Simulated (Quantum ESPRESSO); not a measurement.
## A series of single points on AgI

System: AgI (2 atoms in the cell).
Method: Kohn-Sham DFT of a periodic cell, PBEsol, GBRV 1.5 PBEsol, no spin polarisation (Quantum ESPRESSO 7.5).

The 7 runs differ only in the geometry, by an even scaling of the cell at fixed fractional positions. The structure derives from an entry of the Crystallography Open Database.

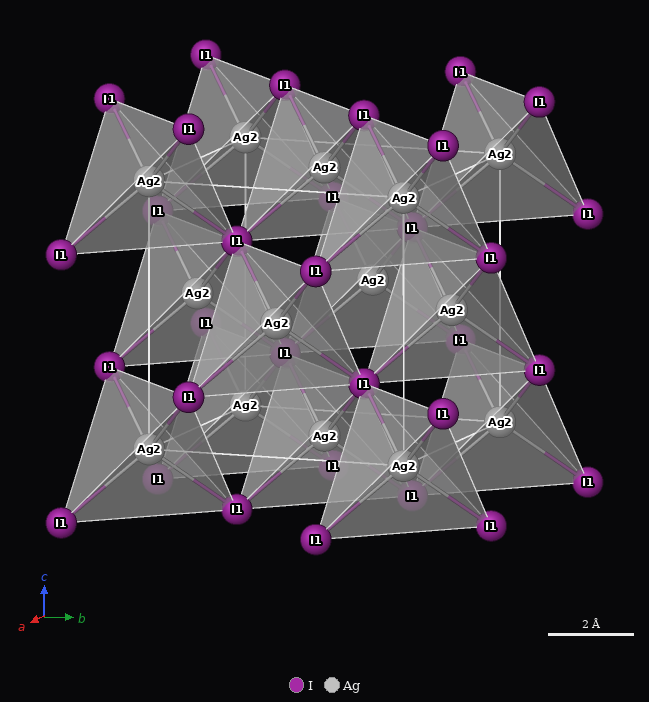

Figure 1. The structure of run 4 (polyhedral view of the cell 4 times as large as that of the calculation, set on its symmetry axes, seen slightly off an axis; polyhedra are completed across the faces of the cell; atoms are numbered from 1 in the order of the input).

**Input of run 4**
```
&CONTROL
  calculation = 'scf'
  prefix = 'pwscf'
  outdir = './tmp'
  pseudo_dir = './pseudo'
  tstress = .true.
  disk_io = 'nowf'
/
&SYSTEM
  ibrav = 0
  nat = 2
  ntyp = 2
  ecutwfc = 56
  ecutrho = 448
  nbnd = 20
  occupations = 'smearing'
  smearing = 'fd'
  degauss = 0.00367493
/
&ELECTRONS
  conv_thr = 4d-10
  electron_maxstep = 120
  mixing_beta = 0.5
/
ATOMIC_SPECIES
I    126.9045 i_pbesol_v1.uspp.F.UPF
Ag   107.8682 ag_pbesol_v1.4.uspp.F.UPF
CELL_PARAMETERS angstrom
   0.0000000000    3.2365000000    3.2365000000
   3.2365000000    0.0000000000    3.2365000000
   3.2365000000    3.2365000000    0.0000000000
ATOMIC_POSITIONS crystal
I      0.7500000000    0.7500000000    0.7500000000
Ag     0.0000000000    0.0000000000    0.0000000000
K_POINTS automatic
7 7 7 0 0 0
```

Command:
```bash
OMP_NUM_THREADS=1 mpirun -n 2 pw.x -nk 2 -in pw.in > pw.out
```

Run 6 differs from it as follows:
```diff
-   0.0000000000    3.2365000000    3.2365000000
-   3.2365000000    0.0000000000    3.2365000000
-   3.2365000000    3.2365000000    0.0000000000
+   0.0000000000    3.2790904105    3.2790904105
+   3.2790904105    0.0000000000    3.2790904105
+   3.2790904105    3.2790904105    0.0000000000
```

**Results, with one run withheld**

| run | volume per atom (Å³) | free energy per atom, from the lowest run given (meV) | pressure (GPa) | gap on the mesh (eV) |
| --- | --- | --- | --- | --- |
| 1 | 31.868 | 9.76 | 1.88 | 1.19 |
| 2 | 32.546 | 3.12 | 0.99 | 1.19 |
| 3 | 33.224 | 0.00 | 0.20 | 1.19 |
| 4 | 33.902 | 0.10 | −0.49 | 1.20 |
| 5 | 34.580 | 2.88 | −1.09 | 1.20 |
| 6 | 35.258 | ? | ? | ? |
| 7 | 35.936 | 15.39 | −2.09 | 1.20 |

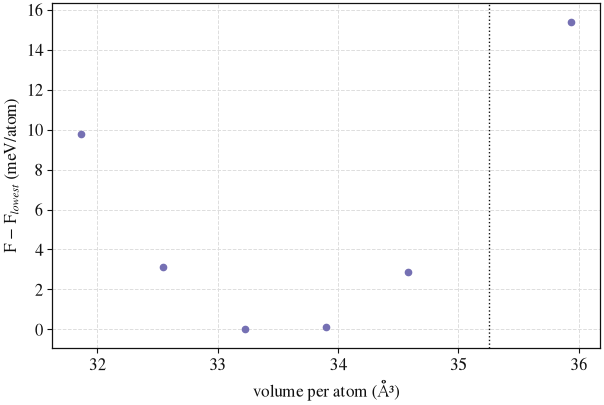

Figure 2. Free energy per atom of the runs given; the dotted line marks run 6.

Fit the runs given and predict run 6.

A cubic polynomial in V^(−2/3) (the Birch–Murnaghan form), fitted to the 6 runs given, misses them by at most 0.03 meV per atom. With x = V^(−2/3) − 0.09598 Å⁻², it reads F = −0.29104 − 280.4 x + 8.725e+05 x² + 7.2179e+06 x³ (meV per atom). At run 6 it gives 8.09 meV per atom, and the run itself gives 8.08. The slope of the fit gives a pressure −dF/dV of −1.49 GPa there, and the run prints −1.62 GPa. The two needn't agree exactly: the fit is approximate, and the printed stress is taken on a finite basis. The fit has its minimum at 33.546 Å³ per atom, where V d²F/dV² gives 34.4 GPa: the bulk modulus at this level, since symmetry fixes the shape and the positions.

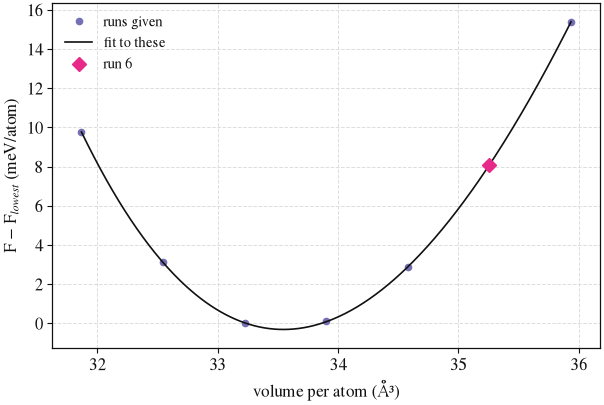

Figure 3. The fit and the withheld run.

**Some lines of the output (run 6)**
```
[...]
     total energy              =    -360.25397168 Ry
     total energy              =    -360.64750436 Ry
     total energy              =    -360.70553790 Ry
     total energy              =    -360.70821632 Ry
     total energy              =    -360.70824436 Ry
     total energy              =    -360.70824577 Ry
     total energy              =    -360.70824595 Ry
     total energy              =    -360.70824602 Ry
     total energy              =    -360.70824603 Ry
     the Fermi energy is     5.7171 ev
!    total energy              =    -360.70824603 Ry
     The total energy is F=E-TS. E is the sum of the following terms:
     Computing stress (Cartesian axis) and pressure
          total   stress  (Ry/bohr**3)                   (kbar)     P=      -16.24
```

Time and hardware: 7 timed runs behind this (PBEsol single point; inputs of 2 atoms) took 23 to 26 s of wall time each (median 24 s), on 2 MPI ranks of Arm Neoverse V1. The hosts were shared, so the times are rough.
